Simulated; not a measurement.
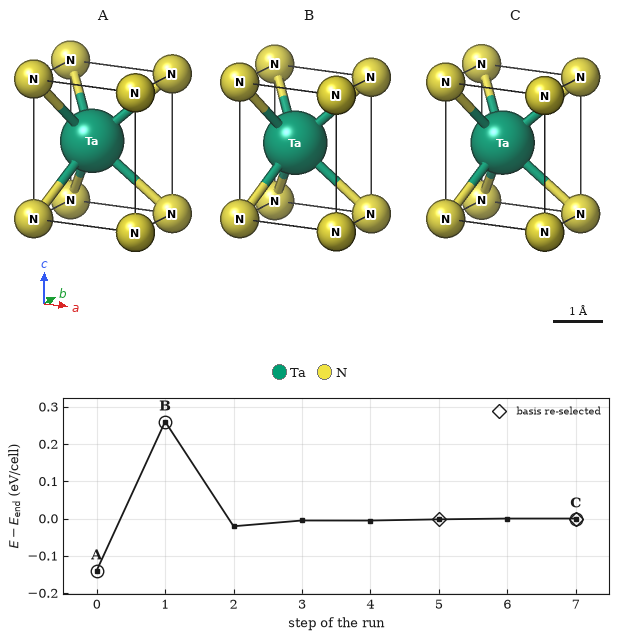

Frames of a relaxation of solid TaN (set up in P-6m2), marked on the history of the run. Style: ball-and-stick. Shown: the cell of the calculation, slightly off an axis.

Case: relaxed at 30 GPa.

These are results of an electronic-structure code, DFT PBE, scalar-relativistic, plane waves, PAW, not measurements.

The input:
```yaml
crystal:
  lattice:
    - [2.9504707854, 0.0, 0.0]
    - [-1.4752353927, 2.5551826533, 0.0]
    - [0.0, 0.0, 2.8973536918]
  atoms:
    - { symbol: Ta, position: [0.3333333333, 0.6666666667, 0.5] }
    - { symbol: "N", position: [0.0, 0.0, 0.0] }
basis:
  ecutwfc: 420
kpoints:
  mp_grid: { grid: [18, 18, 14] }
hamiltonian:
  xc: pbe
scf:
  occupations: { method: fermi_dirac, width: 0.15 }
output:
  forces: true
  stress: true
  eigenvalues: true
  write_density: true
  write_potential: true
  elf: true
  volumetric_format: npy
relax:
  adjacent_minimum: "off"
  f_tol: 0.001
  max_steps: 60
  cell: { stress_tol: 0.02, p_target: 30.0 }
```

Launched with:
```bash
dft run input.yaml --threads 1 --pin off --max-ram 3072MiB --backend cpu --events-out ev --progress --plain --runs-dir out
```

Q: What happens along the run?

A: No atom moves by more than 0.005 Å relative to the cell. The volume changes by −7.3 %, with a = b 2.950 → 2.872 Å (−2.6 %), c 2.897 → 2.834 Å (−2.2 %). Among the contacts that change: Ta1–Ta1 2.950 → 2.872 Å, Ta1–Ta1 (another image) 2.897 → 2.834 Å, Ta1–N2 2.236 → 2.181 Å. The space group stays P-6m2 (No. 187). After 5 accepted moves (7 points after the start) the energy has risen by 0.140 eV per cell of the calculation. With the target pressure of 30 GPa, the enthalpy E + pV changes by −0.159 eV per cell of the calculation. All forces vanish by symmetry, so only the cell relaxes. The pressure goes from 0.00 to 30.00 GPa. The SCF was repeated twice at an unchanged geometry on a basis and grid sized afresh for the cell, which shifted the energy by 3.2 meV per cell of the calculation at most. Energy changes below include the shifts from bases selected anew. From step 0 to 1: volume −11.7 %, energy +0.400 eV per cell of the calculation. From step 1 to 7: volume +5.0 %, energy −0.260 eV per cell of the calculation.

| step | E − E(0), meV/atom | pressure, GPa | volume, Å³/atom | note |
| --- | --- | --- | --- | --- |
| 0 | 0.00 | 0.00 | 10.922 |  |
| 1 | 199.89 | 54.40 | 9.644 |  |
| 2 | 59.38 | 28.09 | 10.177 |  |
| 3 | 67.12 | 30.00 | 10.130 |  |
| 4 | 67.05 | 30.00 | 10.131 |  |
| 5 | 68.67 | 29.73 | 10.131 | same geometry, new basis |
| 6 | 69.74 | 30.00 | 10.125 |  |
| 7 | 69.76 | 30.00 | 10.125 | same geometry, new basis |

Time and hardware: the PBE cell relaxation behind this (2 atoms in its input) took 80 s of wall time on one thread of AMD EPYC 7R43 (Zen 3), with a peak memory of 0.49 GiB. The host was shared, so the time is rough. The program was a development build.
